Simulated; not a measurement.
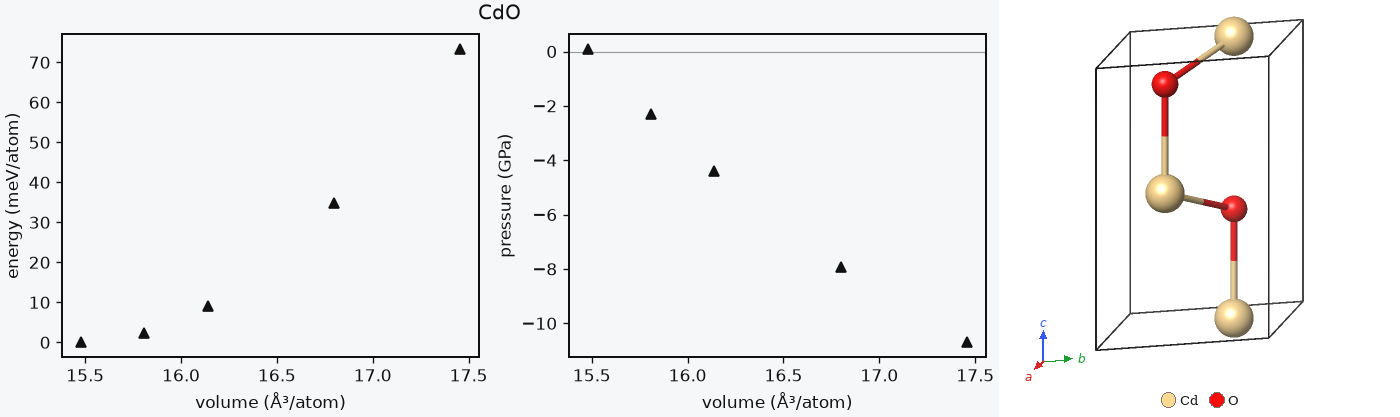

The figure shows the energy and pressure against volume for CdO, space group P6_3mc (No. 186). The conventional cell is drawn beside the plot.

Starting cell:
```
Cd O
1.0
     3.64389    0.00000    0.00000
    -1.82195    3.15571    0.00000
     0.00000    0.00000    5.72849
Cd O
2 2
Direct
  0.33333 0.66667 0.99866
  0.66667 0.33333 0.49866
  0.33333 0.66667 0.38624
  0.66667 0.33333 0.88624
```

Computed with an electronic-structure code: plane-wave DFT, no spin polarisation; energies at scaled volumes of the given cell, shape and fractions fixed, counted from the fit's minimum, third-order Birch-Murnaghan fit. Level: LDA.

k mesh 8×8×5; occupations Fermi–Dirac; smearing width 0.05 eV; potentials built-in PAW; wave cutoff 420 eV; density cutoff 1680 eV.

The points at volume 16.47 Å³/atom and 17.13 Å³/atom are left out of the plot. What values does the calculation give there?

```
volume (Å³/atom)  energy (meV/atom)  pressure (GPa)
           16.47              20.19           -6.28
           17.13              52.70           -9.41
```

Note: the fit and the printed pressures may not fully agree, or the minimum may lie near the end of the range; the atomic fractions, and in a volume scan the shape, are frozen while scaling, which makes layered, chain and framework solids too stiff.

The LDA equation of state behind this (4 atoms in its input) took 19 s on 2 threads of Arm Neoverse V2. The host was shared, and the program was a development build.
